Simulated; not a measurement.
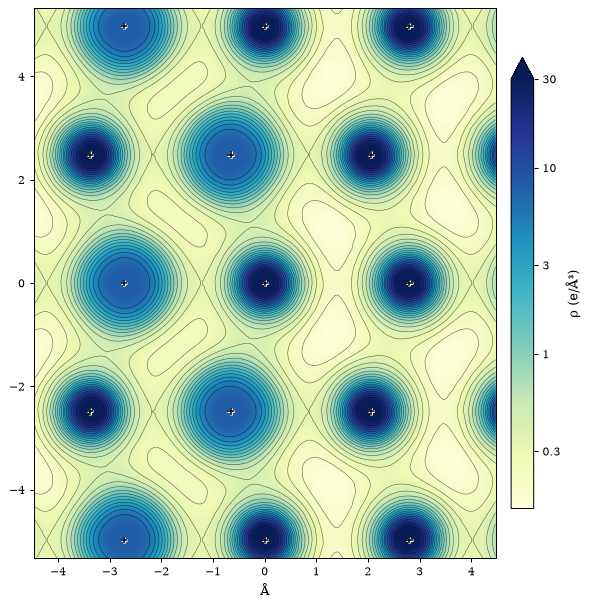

The valence pseudo-density on a plane through atoms (crosses mark nuclei in the plane).

All numbers below come from an electronic-structure code, DFT r2SCAN, scalar-relativistic, plane waves, PAW.

Candidates:
A. Ga$_{2}$Os, a = 4.74 Å, b = 8.24 Å, c = 8.75 Å, α = 90.00°, β = 90.00°, γ = 90.00°. Space group Fddd; computed without spin polarisation.
B. MnO, a = 3.43 Å, b = 3.43 Å, c = 5.32 Å, α = 90.00°, β = 90.00°, γ = 120.00°. Space group P6₃mc; the program warned that this state isn't the lowest known; spin-polarised.

### Which candidate gave the map?

Candidate A: Ga$_{2}$Os on the (101) plane of the conventional cell, which holds Ga and Os. Ga–Os (2.57 Å): the density is about 0.45 e/Å³ at the midpoint. Ga–Ga (2.60 Å): ρ is about 0.3 e/Å³ halfway.

Time and hardware: of two timed runs behind this, the shorter needed 81 s of wall time and the longer 5.1 min, on one thread of Arm Neoverse V1 or Intel Xeon Platinum 8375C (Ice Lake). Shared hosts; development build.
